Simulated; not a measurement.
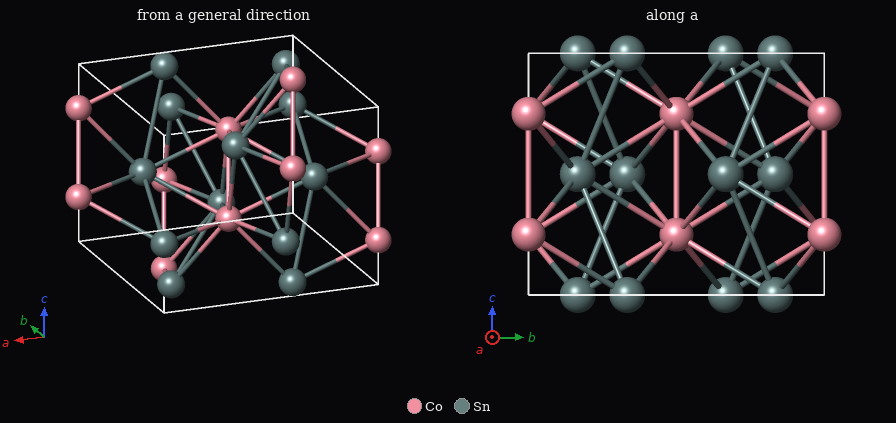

Ball-and-stick drawing of the structure, looking from a general direction and along the a axis. One conventional unit cell is framed, with atoms on its boundary repeated.

Cell dimensions are a = 6.280 Å, b = 6.280 Å, c = 5.128 Å, α = 90.00°, β = 90.00°, γ = 90.00°.

Bonding distances used: Co–Co up to 2.87 Å, Co–Sn up to 2.99 Å, Sn–Sn up to 3.06 Å (cut-off distances).

> Determine the stoichiometry.

CoSn2. The cell holds 4 Co, 8 Sn, counting shared atoms by their share.

> To which lattice type does it belong?

Body-centred tetragonal.

> Give the space group.

I4/mcm (No. 140), with Co on 4a and Sn on 8h.

> How far does the bonding extend?

The bonds build a three-dimensional framework.

Starting structure: a structure as deposited in the Crystallography Open Database. The cell was then strained or its atoms displaced on purpose. It went into a calculation with the program.

At this level of theory the cell isn't at rest (compressed, at 7 GPa), so its distances can differ from those at equilibrium, the more so the softer the solid.

The PBEsol single point behind this (6 atoms in its input) took 47 s on 2 threads of Arm Neoverse V1, with a peak memory of 0.82 GiB. Launch command: `dft run input.yaml --threads 2 --pin off --max-ram 5120MiB --backend cpu --events-out ev --progress --plain --runs-dir out`. The host was shared with other jobs. The program was a development build.
